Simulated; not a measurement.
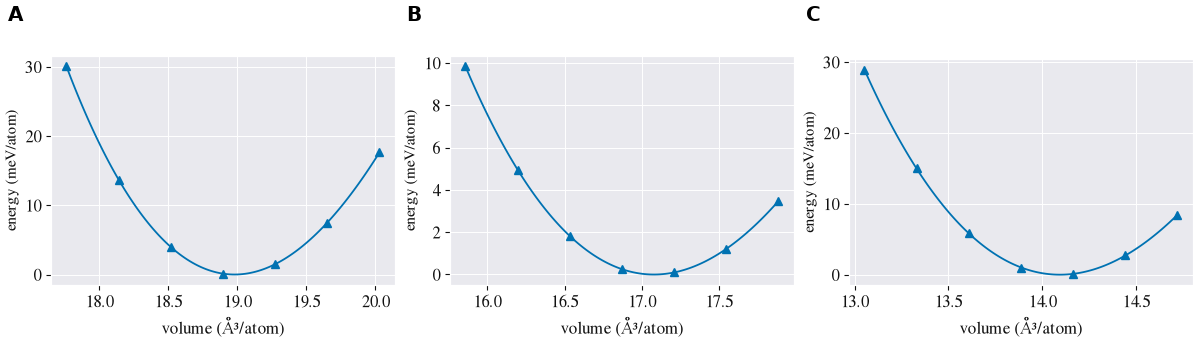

Each panel shows the energy against volume for one of these solids: CaO, Fm-3m (No. 225); LaPd₃, Pm-3m (No. 221); LiCl, Fm-3m (No. 225).

How it was computed, with an electronic-structure code: plane-wave DFT, no spin polarisation; energies at scaled volumes of the given cell, shape and fractions fixed, counted from the fit's minimum, third-order Birch-Murnaghan fit. Level: PBE.

Which panel belongs to which solid?

A is LaPd₃ (energy from 0.13 meV/atom to 30.06 meV/atom, V0 18.98 Å³/atom, B0 108 GPa); B is LiCl (energy from 0.10 meV/atom to 9.84 meV/atom, V0 17.08 Å³/atom, B0 31.8 GPa); C is CaO (energy from 0.14 meV/atom to 28.92 meV/atom, V0 14.09 Å³/atom, B0 105 GPa).

Timing: 3 timed runs behind this (PBE equation of state) needed 6.5 to 13 s of wall time each, on 1 to 2 threads of Arm Neoverse V1 or Intel Xeon at 2.3 GHz. Shared hosts; development build.
